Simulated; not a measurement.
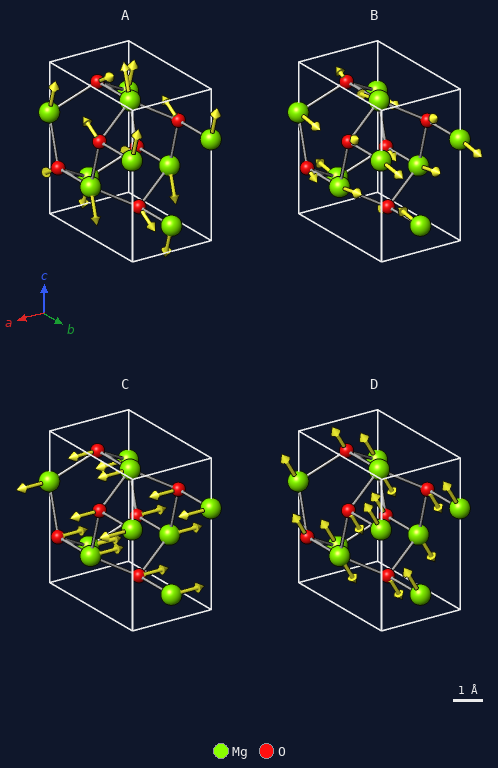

Four modes of a crystal of MgO at the zone centre of a doubled cell, in no order (one member of each degenerate set). Displacements are drawn as yellow arrows; their common scale and sign are arbitrary. The picture is a ball-and-stick view of the cell of the calculation, seen from a free direction.

The calculation used DFT PBE, scalar-relativistic, plane waves, PAW. (plane-wave cutoff 420 eV; k-point mesh 8 × 6 × 4; occupations gaussian; smearing width 0.05 eV; no spin polarisation)

Frequencies are those without the non-analytic (LO–TO) term.

**Rank the modes by frequency, softest first.**

C (151 cm⁻¹), D (186 cm⁻¹), B (326 cm⁻¹), A (406 cm⁻¹). C, non-degenerate: All motion is along a of the drawn cell; atoms of one kind move against one another, with no net shift of any sublattice; it mainly bends the Mg–O bonds; the kinetic energy is shared as Mg 62 %, O 38 %. D, doubly degenerate: All motion is along [1 0 1] of the drawn cell; atoms of one kind move against one another, with no net shift of any sublattice; it mainly bends the Mg–O bonds; the kinetic energy is shared as Mg 64 %, O 36 %. B, non-degenerate: Atoms of one kind move against one another, with no net shift of any sublattice; it mainly bends the Mg–O bonds; the kinetic energy is shared as Mg 86 %, O 14 %. A, non-degenerate: Atoms of one kind move against one another, with no net shift of any sublattice; the kinetic energy is shared as Mg 66 %, O 34 %.

Time and hardware: the PBE phonon run behind this took 63 s on 2 threads of Intel Xeon Platinum 8488C (Sapphire Rapids), with a peak memory of 0.62 GiB. Launch command: `dft run input.yaml --threads 2 --pin off --max-ram 5120MiB --backend cpu --events-out ev --progress --plain --runs-dir out`. The host was shared, so the time is rough. The program was a development build.
